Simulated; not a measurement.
Run report: MoTe₂, band-structure calculation

System: MoTe₂ (P6₃/mmc, 6 atoms in the cell).
Method: DFT PBE+D3(BJ), scalar-relativistic, plane waves, PAW, no spin polarisation.

The structure derives from an entry of the Crystallography Open Database. Figures and captions count atoms from 1; the log counts them from 0 in places.

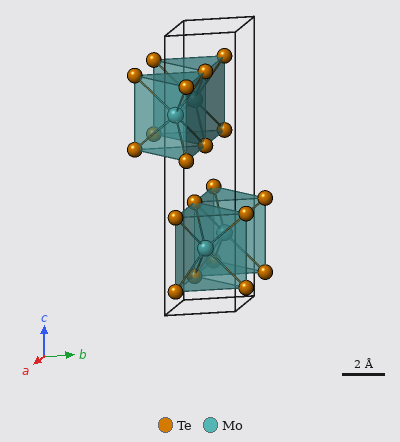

The input geometry (polyhedral view of the cell of the calculation, repeated 2 × 1 × 1, seen slightly off an axis; polyhedra are completed across the faces of the cell).

### Summary

```json
{"quantity": "outcome", "value": "converged"}
{"quantity": "space group (tolerance 0.01 Å)", "value": "P6₃/mmc (194)"}
{"quantity": "electrons treated", "value": "92"}
{"quantity": "free energy", "value": "−37836.6380 eV"}
{"quantity": "Fermi energy", "value": "13.387 eV"}
{"quantity": "gap on the k-point mesh", "value": "0.60 eV"}
{"quantity": "gap on the band path", "value": "0.60 eV"}
{"quantity": "pressure", "value": "−0.01 GPa"}
{"quantity": "largest force (length of the vector)", "value": "0.005 eV/Å"}
{"quantity": "hardware", "value": "4 threads of Intel Xeon @ 2.70GHz, 189 GiB of memory available, shared host"}
{"quantity": "wall time", "value": "34 s (CPU time 2.2 min)"}
{"quantity": "peak memory", "value": "1 GiB"}
```

### Remarks

Spin-orbit coupling is left out, which matters for Te.

### Input file
```yaml
crystal:
  lattice:
    - [3.4964340951, 0.0, 0.0]
    - [-1.7482170476, 3.028000749, 0.0]
    - [0.0, 0.0, 13.7011346687]
  atoms:
    - { symbol: Te, position: [0.3333333333, 0.6666666667, 0.6173445263] }
    - { symbol: Te, position: [0.6666666667, 0.3333333333, 0.1173445263] }
    - { symbol: Te, position: [0.3333333333, 0.6666666667, 0.8826554737] }
    - { symbol: Te, position: [0.6666666667, 0.3333333333, 0.3826554737] }
    - { symbol: Mo, position: [0.3333333333, 0.6666666667, 0.25] }
    - { symbol: Mo, position: [0.6666666667, 0.3333333333, 0.75] }
basis:
  ecutwfc: 420
  ecutrho_ratio: 4
kpoints:
  mp_grid: { grid: [10, 10, 2] }
  band_path:
    path:
      - [[0.0, 0.0, 0.0], [0.5, 0.0, 0.0], [0.33333333, 0.33333333, 0.0], [0.0, 0.0, 0.0], [0.0, 0.0, 0.5], [0.5, 0.0, 0.5], [0.33333333, 0.33333333, 0.5], [0.0, 0.0, 0.5]]
      - [[0.5, 0.0, 0.5], [0.5, 0.0, 0.0]]
      - [[0.33333333, 0.33333333, 0.5], [0.33333333, 0.33333333, 0.0]]
    npoints: 14
hamiltonian:
  xc: pbe
  dispersion: d3bj
scf:
  occupations: { method: gaussian, width: 0.05 }
  n_extra_bands: 23
output:
  forces: true
  stress: true
  eigenvalues: true
  populations: true
  dos: { projected: true, de: 0.02, nscf_kmesh: { grid: [15, 15, 3] } }
  bader: true
```

Launched with:
```bash
dft run input.yaml --threads 4 --pin off --max-ram 10240MiB --backend cpu --events-out ev --progress --plain --runs-dir out
```

### The program's output
```
scf.n_extra_bands = 23 over 46 filled bands (N_el = 92.0): the run solves 69 bands
Engine: dft, x86_64-unknown-linux-gnu
Pseudopotentials: kind: paw
Pseudopotential: Te, paw, valence charge 16, recommended cutoff 420 eV (normal), Te.paw
Pseudopotential: Mo, paw, valence charge 14, recommended cutoff 420 eV (normal), Mo.paw
Functional definition: PBE
  parameter kappa = 0.804
  parameter beta = 0.06672455060314922
  exchange = pbe_x(kappa = kappa, mu = beta*pi^2/3)
  correlation = pbe_c(beta = beta)
Crystal: 6 atoms, lattice volume = 145.057 Å³
Basis set: ecut = 420 eV, 2835 PW (Γ), exchange–correlation on 48×48×192 points (8 copies of the dense FFT grid, shifted against one another)
Bands: 69, of which v1, the nominal top of the filled ones, is band 46 counted from 1 (45 counted from 0)
Symmetry: 24 space group operations
Space group: P63/mmc (ITA 194), of the structure as read, at distance tolerance 5.3e-5 Å
k-points: 28 of 200
Non-local potential: Te, projectors of the file, l = 0: 2, l = 1: 2, l = 2: 2, l = 3: 2
Non-local potential: Mo, projectors of the file, l = 0: 3, l = 1: 2, l = 2: 2, l = 3: 1
PAW form: soft (Blöchl's): semilocal exchange-correlation on the pseudo side does not see the compensation charge
PAW one-centre angular grid: Te, 590 points (default); XC on 64 Gauss nodes
PAW one-centre angular grid: Mo, 590 points (default); XC on 64 Gauss nodes
Initial density: superposition of atomic densities (neutral atoms: chi_scale 0, normalization atom), corrected by the library's trained network
Initial wavefunctions: pseudopotential atomic-orbital guess
Functional: x = pbe(κ = 0.804, μ = 0.2195149727645171), c = pbe(β = 0.06672455060314922)
SCF iter   1: F=—  HF=-37836.626498 eV  |F-HF|=—  |Δ(HF+E_count)|=         —  Δρ=4.31e-3  dr2=1.17e-2  ethr=1.77e-3  ⟨swp⟩=6.3  Hψ=8145  notcnv=0  defer=221
preconditioner: auto → Resta (q_TF=auto, 2.529 Å⁻¹)  ε∞=3.8  [insulator: Δε(μ)=0.601 eV  Ē_g=11.081 eV  σ=0.050 eV  W_gap=1.00  n_scr=52 (ndim 8)  ℏωp=18.5 eV  f_vac=0.012  D(μ)=0.00/eV (n_scr^D=0)  ε∞_Penn≈3.8]
SCF iter   2: F=—  HF=-37836.634379 eV  |F-HF|=—  |Δ(HF+E_count)|=   7.88e-3  Δρ=2.61e-3  dr2=6.48e-3  ethr=1.28e-5  ⟨swp⟩=2.0  Hψ=2795  notcnv=0  defer=334
SCF iter   3: F=—  HF=-37836.637150 eV  |F-HF|=—  |Δ(HF+E_count)|=   2.77e-3  Δρ=1.61e-3  dr2=4.83e-3  ethr=7.05e-6  ⟨swp⟩=2.0  Hψ=1880  notcnv=0  defer=334
SCF iter   4: F=—  HF=-37836.637939 eV  |F-HF|=—  |Δ(HF+E_count)|=   7.89e-4  Δρ=1.44e-4  dr2=2.60e-5  ethr=5.25e-6  ⟨swp⟩=2.0  Hψ=1798  notcnv=0  defer=334
SCF iter   5: F=—  HF=-37836.637983 eV  |F-HF|=—  |Δ(HF+E_count)|=   4.37e-5  Δρ=6.36e-5  dr2=4.35e-6  ethr=2.83e-8  ⟨swp⟩=2.0  Hψ=2000  notcnv=0  defer=334
SCF iter   6: F=—  HF=-37836.637993 eV  |F-HF|=—  |Δ(HF+E_count)|=   1.02e-5  Δρ=1.17e-5  dr2=2.74e-7  ethr=4.73e-9  ⟨swp⟩=2.0  Hψ=1998  notcnv=0  defer=334
SCF iter   7: F=-37836.637993 eV  HF=-37836.637993 eV  |F-HF|=8.32e-9  |Δ(HF+E_count)|=   2.40e-7  Δρ=3.07e-6  dr2=1.79e-8  ethr=1.09e-10  ⟨swp⟩=13.8  Hψ=11012  notcnv=0
SCF 1 converged in 7 iterations: F = -37836.637993 eV  dr2 = 1.79e-8
  greatest PAW one-centre occupation: 0.998 electrons in one spin orbital (limit 2), on the Mo atom at site 5 (counted from 0), in its partial waves of l = 0
```

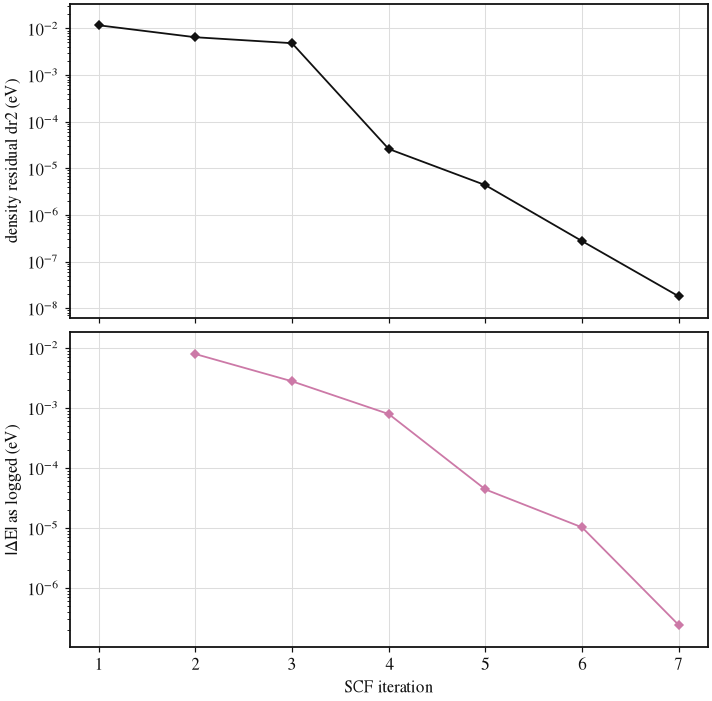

Convergence of the self-consistent field: density residual dr2 and size of the energy change against the SCF iteration. The residual falls at every step.

```
NSCF: frozen V_eff on 129 k-points
NSCF: frozen V_eff on 54 k-points
SCF converged after 7 iterations
Free energy (F): -37836.637993 eV
Harris-Foulkes:  -37836.637993 eV  (|F-HF|=8.32e-9)
Internal energy: -37836.637993 eV  (E = F + TS)
E sigma→0 (E₀):  -37836.637993 eV
Fermi energy:    13.386789 eV
--- Per-component energies (eV) ---
  E_band       = -1093.336334
  E_kinetic    = 1610.820980
  E_local      = -6940.178308  (includes V_loc(G=0)·N_el)
  E_nonlocal   = -952.615959
  E_hartree    = 3938.613660
  E_xc         = -866.721534
  E_vxc        = -878.258100  (∫ρ·V_xc dr)
  E_paw        = -25053.934469  (= ΣΔE_a)
  E_vpaw       = -1810.338957  (= ΣTr[D̂ρ^β])
  E_aug_tail   = -0.000574  (compensation charges beyond the density's cutoff)
  E_ewald      = -9569.297129
  E_disp       = -3.324660  (pairwise vdW)
  E_smearing   = -0.000000  (= −TS)
  E_closure    = -0.000000  (closes the sum)
  Σ components = -37836.637993   (vs F -37836.637993, Δ=0.00e0)
--- Forces (eV/Å), atoms counted from 1 ---
  atom   1  Te     0.00000000    -0.00000000     0.00476626
  atom   2  Te     0.00000000     0.00000000     0.00476626
  atom   3  Te    -0.00000000    -0.00000000    -0.00476626
  atom   4  Te     0.00000000     0.00000000    -0.00476626
  atom   5  Mo    -0.00000000    -0.00000000     0.00000000
  atom   6  Mo     0.00000000     0.00000000     0.00000000
  max |Σ_I F_I| component: 1.04e-17 eV/Å
--- Stress (GPa, compression-positive) ---
       -0.003200       0.000000       0.000000
       -0.000000      -0.003200       0.000000
        0.000000       0.000000      -0.037449
  P = ⅓ Tr σ = -0.0146 GPa (-0.146 kbar)
--- Band table (eV; the first three rows and the last of 28) ---
  k-point 0: bands = ["-47.7544", "-47.7544", "-23.6844", "-23.6844", "-23.6838", "-23.6838", "-23.6736", "-23.6736", "-23.6732", "-23.6732", "-23.6211", "-23.6211", "-23.6183", "-23.6183", "-23.6108", "-23.6108", "-23.6082", "-23.6082", "-23.6015", "-23.5995", "-23.5932", "-23.5912", "-21.9278", "-21.9278", "-21.7643", "-21.7643", "-21.7643", "-21.7643", "-0.1260", "0.3192", "0.6687", "1.3458", "6.9767", "8.5423", "9.7100", "11.2732", "11.2732", "11.2947", "11.2947", "11.9088", "12.0420", "12.0420", "12.0907", "12.0907", "12.9122", "13.0923", "15.9655", "15.9655", "16.1486", "16.1486", "16.1566", "16.1566", "16.4999", "16.4999", "18.9334", "19.3611", "20.4316", "20.6386", "21.5128", "21.9393", "21.9393", "22.5495", "22.5495", "22.5703", "22.9294", "23.6733", "23.6733", "23.9303", "23.9303"]
  k-point 1: bands = ["-47.7544", "-47.7544", "-23.6841", "-23.6841", "-23.6841", "-23.6841", "-23.6734", "-23.6734", "-23.6734", "-23.6734", "-23.6199", "-23.6199", "-23.6199", "-23.6199", "-23.6094", "-23.6094", "-23.6094", "-23.6094", "-23.6006", "-23.6006", "-23.5921", "-23.5921", "-21.9278", "-21.9278", "-21.7643", "-21.7643", "-21.7643", "-21.7643", "0.0255", "0.0255", "1.0730", "1.0730", "7.5513", "7.5513", "10.9530", "10.9530", "11.2837", "11.2837", "11.2837", "11.2837", "12.0666", "12.0666", "12.0666", "12.0666", "13.0453", "13.0453", "16.0053", "16.0053", "16.0053", "16.0053", "16.3791", "16.3791", "16.3791", "16.3791", "19.2306", "19.2306", "20.9842", "20.9842", "21.2543", "21.2543", "22.1973", "22.1973", "22.1973", "22.1973", "23.1932", "23.1932", "23.8712", "23.8712", "23.8712"]
  k-point 2: bands = ["-47.7534", "-47.7534", "-23.6835", "-23.6829", "-23.6820", "-23.6814", "-23.6752", "-23.6747", "-23.6714", "-23.6710", "-23.6219", "-23.6215", "-23.6191", "-23.6191", "-23.6136", "-23.6111", "-23.6111", "-23.6084", "-23.6003", "-23.5987", "-23.5919", "-23.5901", "-21.9209", "-21.9209", "-21.7785", "-21.7785", "-21.7670", "-21.7670", "0.0189", "0.4614", "0.7792", "1.4392", "7.1377", "8.6936", "9.6506", "10.9473", "10.9915", "11.3844", "11.4186", "11.5646", "11.8486", "11.9116", "11.9543", "12.0360", "12.9242", "13.0663", "15.5143", "15.5662", "15.6248", "15.7369", "15.8198", "16.0112", "16.2345", "16.3163", "19.4924", "19.9333", "20.3389", "21.0960", "21.7052", "21.8572", "21.9287", "22.3979", "22.4658", "22.6032", "22.7649", "23.1133", "23.5656", "23.8074", "24.2466"]
  k-point 27: bands = ["-47.7432", "-47.7432", "-23.6890", "-23.6890", "-23.6665", "-23.6665", "-23.6613", "-23.6613", "-23.6596", "-23.6596", "-23.6384", "-23.6384", "-23.6284", "-23.6284", "-23.6160", "-23.6160", "-23.6153", "-23.6153", "-23.5924", "-23.5924", "-23.5787", "-23.5787", "-21.8865", "-21.8865", "-21.8493", "-21.8493", "-21.8364", "-21.8364", "2.4655", "2.4655", "2.6797", "2.6797", "8.1181", "8.1181", "8.2763", "8.2763", "9.2541", "9.2541", "9.3071", "9.3071", "10.3817", "10.3817", "11.0364", "11.0364", "12.7550", "12.7550", "14.1772", "14.1772", "14.6478", "14.6478", "15.3133", "15.3133", "16.7017", "16.7017", "18.1555", "18.1555", "19.0755", "19.0755", "20.4307", "20.4307", "22.2631", "22.2631", "23.7332", "23.7332", "24.2405", "24.2405", "24.4052", "24.4052", "25.5793"]
--- Löwdin populations: 6 sites ---
  site symbol       q [e]
     0     Te     15.8669
     1     Te     15.8669
     2     Te     15.8669
     3     Te     15.8669
     4     Mo     14.0667
     5     Mo     14.0667
  spilling = 0.004336 (of n_electrons = 92.000000)
--- Bader charges: 6 sites ---
  site symbol  charge [e]  shift [e]
     0     Te     -0.2913     0.0003
     1     Te     -0.2912     0.0003
     2     Te     -0.2912     0.0003
     3     Te     -0.2912     0.0003
     4     Mo      0.5825     0.0006
     5     Mo      0.5825     0.0006
  estimated error of the sums over rays = 5.5e-4 e
```

### File populations.tsv
```
# site	symbol	l	j	q
# orbitals = lowdin
# n_electrons = 92.000000
# spilling = 0.004336
0	Te	0_5S	-	1.805874
0	Te	1_5P	-	4.063351
0	Te	2_4D	-	9.997718
1	Te	0_5S	-	1.805874
1	Te	1_5P	-	4.063351
1	Te	2_4D	-	9.997718
2	Te	0_5S	-	1.805874
2	Te	1_5P	-	4.063351
2	Te	2_4D	-	9.997718
3	Te	0_5S	-	1.805874
3	Te	1_5P	-	4.063351
3	Te	2_4D	-	9.997718
4	Mo	0_4S	-	1.973731
4	Mo	0_5S	-	0.555950
4	Mo	1_4P	-	5.995170
4	Mo	2_4D	-	5.541800
5	Mo	0_4S	-	1.973731
5	Mo	0_5S	-	0.555950
5	Mo	1_4P	-	5.995170
5	Mo	2_4D	-	5.541800
```

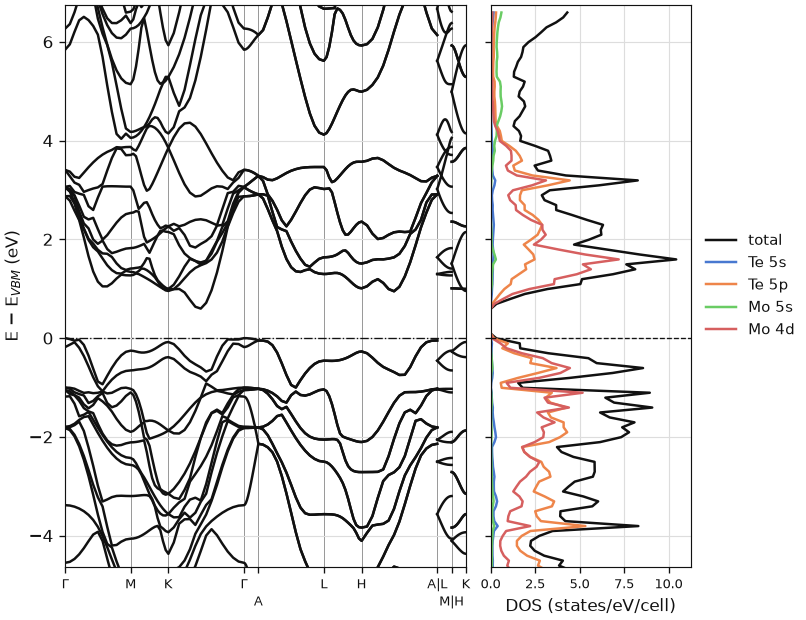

Band structure along Γ–M–K–Γ–A–L–H–A|L–M|H–K and density of states (projected on Löwdin-orthogonalised atomic shells), with energies from the valence-band top. There is a gap of 0.60 eV on this path, indirect, from Γ to between K and Γ.

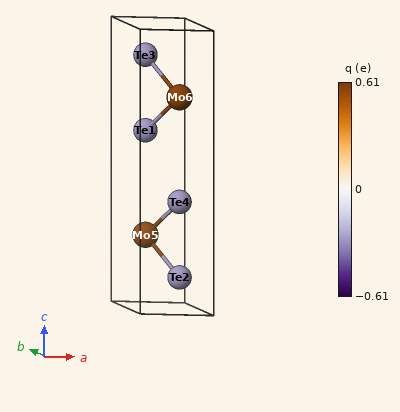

Bader charges, as the colour of each atom (ball-and-stick view of the cell of the calculation, seen slightly off an axis; atoms are numbered from 1 in the order of the input). By element: Te −0.29 and Mo +0.58 e.
